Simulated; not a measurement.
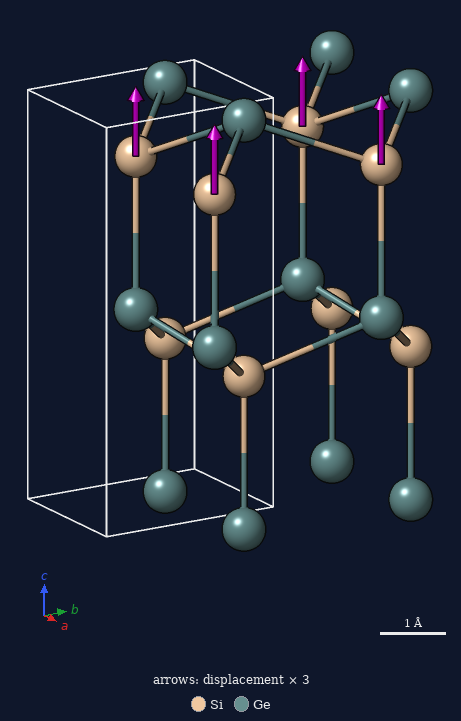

A symmetric starting cell of SiGe. The purple arrows show how the atoms are displaced, magnified 3 times. The picture is a ball-and-stick view of the cell of the calculation, repeated 2 × 2 × 1 with one cell outlined, seen slightly off an axis.

Level of theory: DFT PBE, scalar-relativistic, plane waves, PAW. (plane-wave cutoff 420 eV; k-point mesh 12 × 12 × 6; occupations gaussian; smearing width 0.05 eV; no spin polarisation)

**Describe the change and its computed effect.**

A single atom, Si, is moved by 0.37 Å along +c. No relaxation follows. The starting cell wasn't computed here and needn't be at equilibrium, so pressure and forces aren't due to the change alone. The pressure is 4.2 GPa (not all of it need come from the change, since the unchanged cell can be under pressure at this level too). The principal stresses (compression positive) are −0.6 GPa along c and 6.6 GPa across it. The largest force is 2.9 eV/Å, on a Si atom. The forces mostly point back along the displacements (cosine −0.86). Near-neighbour distances before and after: Ge–Si 2.414 → 2.414 to 2.789 Å, Ge–Si 2.396 → 2.296 to 2.396 Å. The space group (tolerance 0.01 Å) goes from P6_3mc (No. 186) to P3m1 (No. 156).

The PBE single point behind this (4 atoms in its input) took 56 s of wall time on one thread (processor not recorded). Launch command: `dft run input.yaml --threads 1 --pin off --max-ram 1331MiB --backend cpu --events-out ev --progress --plain --runs-dir out`. The program was a development build.
